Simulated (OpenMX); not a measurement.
## A series of single points on Ni3Si

System: Ni3Si (4 atoms in the cell).
Method: Kohn-Sham DFT of a periodic cell, PBE, OpenMX 2013 PBE set, spin-polarised (OpenMX 3.8.5).

The 7 runs differ only in the geometry, by an even scaling of the cell at fixed fractional positions. The structure derives from an entry of the Crystallography Open Database.

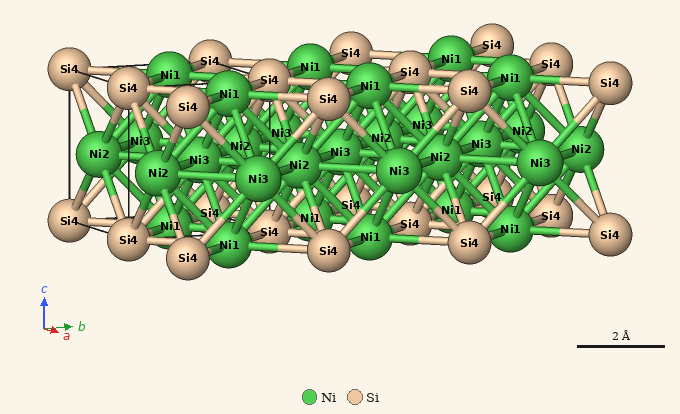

Figure 1. The structure of run 4 (ball-and-stick view of the cell of the calculation, repeated 2 × 3 × 1, seen slightly off an axis; atoms are numbered from 1 in the order of the input). An atom can appear more than once, as a periodic image.

**Input of run 4**
```
System.CurrrentDirectory             ./
System.Name                          SiNi3
DATA.PATH                            ./DFT_DATA13
level.of.stdout                      1
level.of.fileout                     1
Species.Number                       2
<Definition.of.Atomic.Species
  Ni  Ni6.0H-s2p2d1          Ni_PBE13H
  Si  Si7.0-s2p1d1           Si_PBE13
Definition.of.Atomic.Species>

Atoms.Number                         4
Atoms.SpeciesAndCoordinates.Unit     FRAC
<Atoms.SpeciesAndCoordinates
    1  Ni    0.5000000000    0.5000000000    0.0000000000   9.500  8.500
    2  Ni    0.5000000000    0.0000000000    0.5000000000   9.500  8.500
    3  Ni    0.0000000000    0.5000000000    0.5000000000   9.500  8.500
    4  Si    0.0000000000    0.0000000000    0.0000000000   2.000  2.000
Atoms.SpeciesAndCoordinates>

Atoms.UnitVectors.Unit               Ang
<Atoms.UnitVectors
     3.5420000000    0.0000000000    0.0000000000
     0.0000000000    3.5420000000    0.0000000000
     0.0000000000    0.0000000000    3.5420000000
Atoms.UnitVectors>

scf.XcType                           GGA-PBE
scf.SpinPolarization                 on
scf.ElectronicTemperature            580.226
scf.energycutoff                     500.0
scf.maxIter                          160
scf.EigenvalueSolver                 band
scf.Kgrid                            9 9 9
scf.Mixing.Type                      rmm-diisk
scf.Init.Mixing.Weight               0.01
scf.Min.Mixing.Weight                0.001
scf.Max.Mixing.Weight                0.2
scf.Mixing.History                   40
scf.Mixing.StartPulay                15
scf.criterion                        1.0e-8
scf.stress.tensor                    on
MD.Type                              nomd
Band.dispersion                      on
Band.Nkpath                          6
<Band.kpath
   11   0.000000  0.000000  0.000000    0.000000  0.500000  0.000000  G X
   11   0.000000  0.500000  0.000000    0.500000  0.500000  0.000000  X M
   15   0.500000  0.500000  0.000000    0.000000  0.000000  0.000000  M G
   18   0.000000  0.000000  0.000000    0.500000  0.500000  0.500000  G R
   15   0.500000  0.500000  0.500000    0.000000  0.500000  0.000000  R X
   11   0.500000  0.500000  0.000000    0.500000  0.500000  0.500000  M R
Band.kpath>
```

Command:
```bash
openmx SiNi3.dat -nt 1 > SiNi3.std
```

Run 6 has the same physical settings and fractional positions; its lattice vectors (Å) are:
```
   3.588611    0.000000    0.000000
   0.000000    3.588611    0.000000
   0.000000    0.000000    3.588611
```

**Results, with one run withheld**

| run | volume per atom (Å³) | free energy per atom, from the lowest run given (meV) |
| --- | --- | --- |
| 1 | 10.443 | 57.14 |
| 2 | 10.665 | 32.55 |
| 3 | 10.887 | 15.03 |
| 4 | 11.109 | 4.37 |
| 5 | 11.331 | 0.00 |
| 6 | 11.554 | ? |
| 7 | 11.776 | 6.54 |

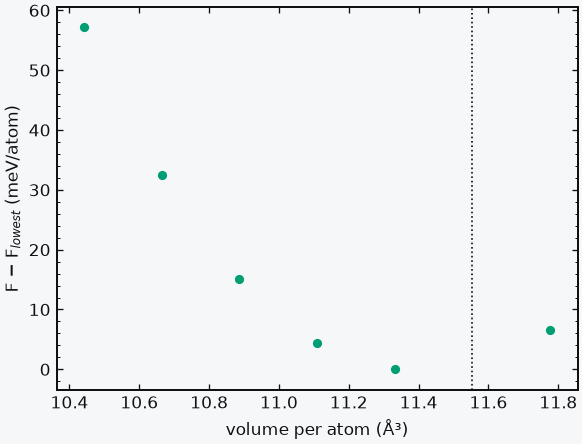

Figure 2. Free energy per atom of the runs given; the dotted line marks run 6.

What should run 6 give?

A cubic polynomial in V^(−2/3) (the Birch–Murnaghan form), fitted to the 6 runs given, misses them by at most 0.13 meV per atom. With x = V^(−2/3) − 0.20193 Å⁻², it reads F = 7.9549 + 3671.7 x + 4.0474e+05 x² + 2.9797e+05 x³ (meV per atom). At run 6 it gives 0.77 meV per atom, and the run itself gives 0.70. The fit has its minimum at 11.404 Å³ per atom, where V d²F/dV² gives 195 GPa: the bulk modulus at this level, since symmetry fixes the shape and the positions.

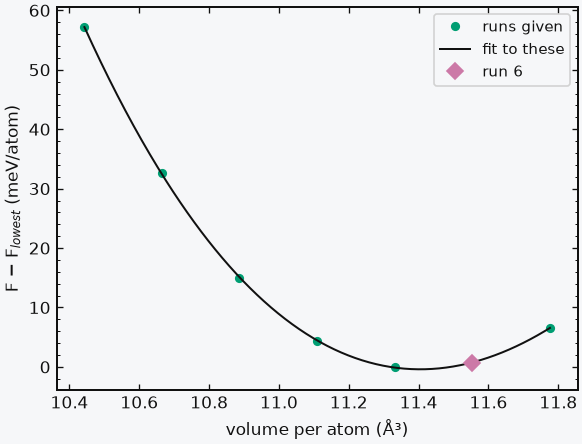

Figure 3. The fit and the withheld run.

**Some lines of the output (run 6)**
```
[...]
  Cell_Volume =    311.871376539667 (Bohr^3)
        Total energy (Hartree) at MD = 1
   kloop=0
   kloop=1
   kloop=364
```

Notes: With a small basis of atomic orbitals these values can differ much from converged plane-wave results.

Wall times with 4 atoms in the input: PBE single point (6 runs), 5.4 to 6.4 min each; PBE band structure, 6.3 min. They ran on one thread of Arm Neoverse V1. Each time covers all that its run computed. The hosts were shared with other jobs, which can slow a run.
